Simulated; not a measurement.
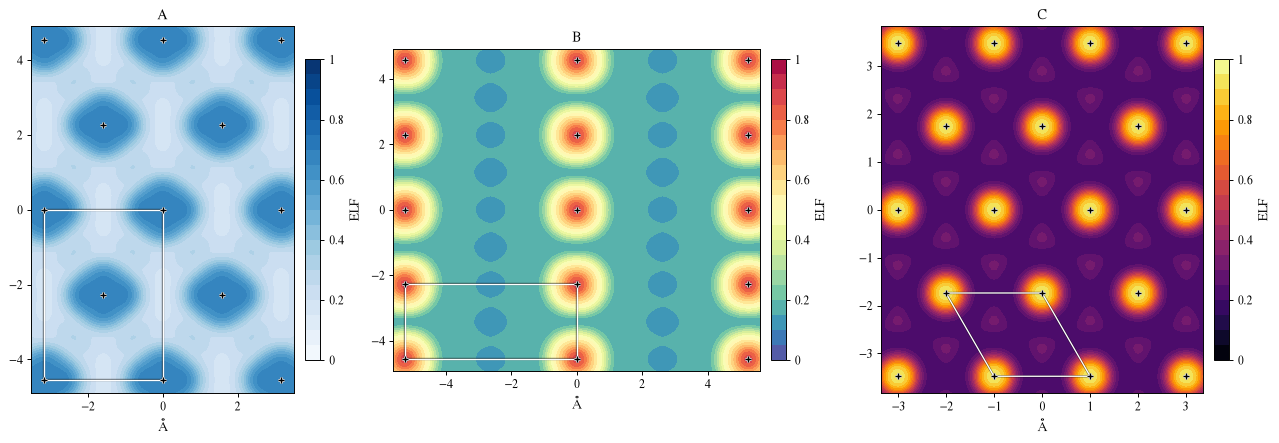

The ELF of 3 systems, each on a plane through atoms (crosses mark nuclei in the plane).

Level of theory: DFT r2SCAN, scalar-relativistic, plane waves, PAW.

System 1: Ag, the (100) plane of the conventional cell. Space group R-3m; a cell that goes back to a database of computed crystals (as listed there, or changed since), not necessarily the ambient phase; computed pressure about 22 GPa in this cell; computed without spin polarisation.

```
CELL_PARAMETERS angstrom
3.71176 0.00000 -3.71176
-3.71176 3.71176 0.00000
1.31768 1.31768 1.31768
ATOMIC_POSITIONS crystal
Ag 0.00000 0.00000 0.00000
Ag 0.66667 0.33333 0.33333
Ag 0.33333 0.66667 0.66667
```

System 2: Pt, the (011) plane of the conventional cell. Space group I4/mmm; a structure from a database of computed crystals, not necessarily the ambient phase; changed on purpose from its base cell (strain +0.000 along x and y, +0.030 along z, atoms carried along); computed pressure about −13 GPa in this cell.

System 3: Cu, the (001) plane of the conventional cell. Space group R-3m; computed pressure about 120 GPa in this cell; computed without spin polarisation.

```cif
data_structure
_symmetry_space_group_name_H-M 'P 1'
_symmetry_Int_Tables_number 1
_cell_length_a 2.0075
_cell_length_b 2.0075
_cell_length_c 9.8345
_cell_angle_alpha 90.000
_cell_angle_beta 90.000
_cell_angle_gamma 120.000
_cell_volume 34.32
loop_
_atom_site_label
_atom_site_type_symbol
_atom_site_fract_x
_atom_site_fract_y
_atom_site_fract_z
_atom_site_occupancy
Cu1 Cu 0.00000 0.00000 0.00000 1
Cu2 Cu 0.66667 0.33333 0.33333 1
Cu3 Cu 0.33333 0.66667 0.66667 1
```

### Which map belongs to which system?

Panel A is system 2, Pt: the plane holds Pt. Pt–Pt (2.77 Å): the ELF is about 0.30 at the midpoint: no shared electron pair shows on this line. Panel B is system 1, Ag: the plane holds Ag. Ag–Ag (2.28 Å): the ELF is about 0.15 at the midpoint (no shared electron pair shows on this line). Panel C is system 3, Cu: the plane holds Cu. Cu–Cu (2.01 Å): the ELF is about 0.20 at the midpoint: no localised pair shows between them.

Timing: 3 timed runs behind this (r2SCAN single point) took 52 s to 2.4 min of wall time each, on one thread of Intel Xeon at 2.5 GHz (Skylake/Cascade Lake). Launch command: `dft run input.yaml --threads 1 --pin off --max-ram 2560MiB --backend cpu --events-out ev --progress --plain --runs-dir out`. The hosts were shared, and the program was a development build.
